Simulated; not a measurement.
Consider AlNi.

Input

```
crystal:
  lattice:
    - [-2.0223875562, 2.0221673115, 0.0]
    - [2.0223875562, 2.0221673115, 2.8700173316]
    - [2.0223875562, 2.0221673115, -2.8700173316]
  atoms:
    - { symbol: Al, position: [1.0017239075, 0.0058962585, 0.0555043068] }
    - { symbol: Al, position: [0.9982760925, 0.4941037415, 0.4444956932] }
    - { symbol: Ni, position: [0.4462883684, 0.497755111, 1.026635926] }
    - { symbol: Ni, position: [0.5537116316, 0.002244889, 0.473364074] }
basis:
  ecutwfc: 500
kpoints:
  mp_grid: { grid: [12, 8, 8] }
hamiltonian:
  xc: r2scan
scf:
  occupations: { method: gaussian, width: 0.15 }
output:
  forces: true
  stress: true
  eigenvalues: true
  write_density: true
  write_potential: true
  elf: true
  volumetric_format: npy
relax:
  adjacent_minimum: "off"
  f_tol: 0.01
  max_steps: 80
  cell: { stress_tol: 0.1 }
```

Launched as:

```sh
dft run input.yaml --threads 2 --pin off --max-ram 5120MiB --backend cpu --events-out ev --progress --plain --runs-dir out
```

The fields are those of the run's last geometry, not of the input's.

Space group P4/mmm; a cell that goes back to a database of computed crystals (as listed there, or changed since), not necessarily the ambient phase; computed without spin polarisation.

Computed with an electronic-structure code, DFT r2SCAN, scalar-relativistic, plane waves, PAW.

**What will maps of the valence pseudo-density and electron localisation function show?**

Al–Ni (2.48 Å): ρ is about 0.3 e/Å³ halfway; the ELF is about 0.40 at the midpoint.

**Metal or insulator at this level of theory?**

It is metallic or semimetallic at this level of theory: no gap opens.

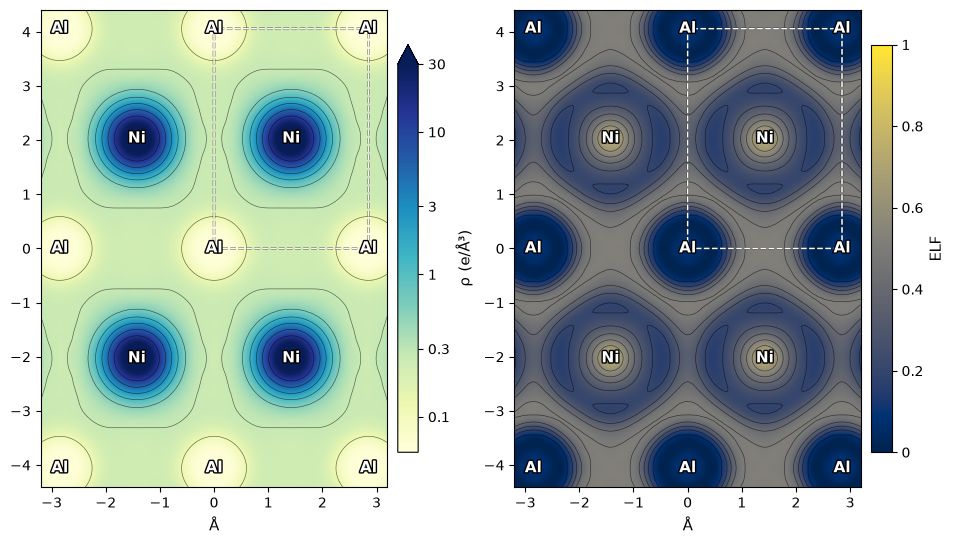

Computed valence pseudo-density and electron localisation function on the (001) plane of the calculation cell, in this order. 

The r2SCAN cell relaxation behind this (4 atoms in its input) took 3.3 min on 2 threads of Intel Xeon at 2.7 GHz, with a peak memory of 0.87 GiB. The host was shared, so the time is rough. The program was a development build.
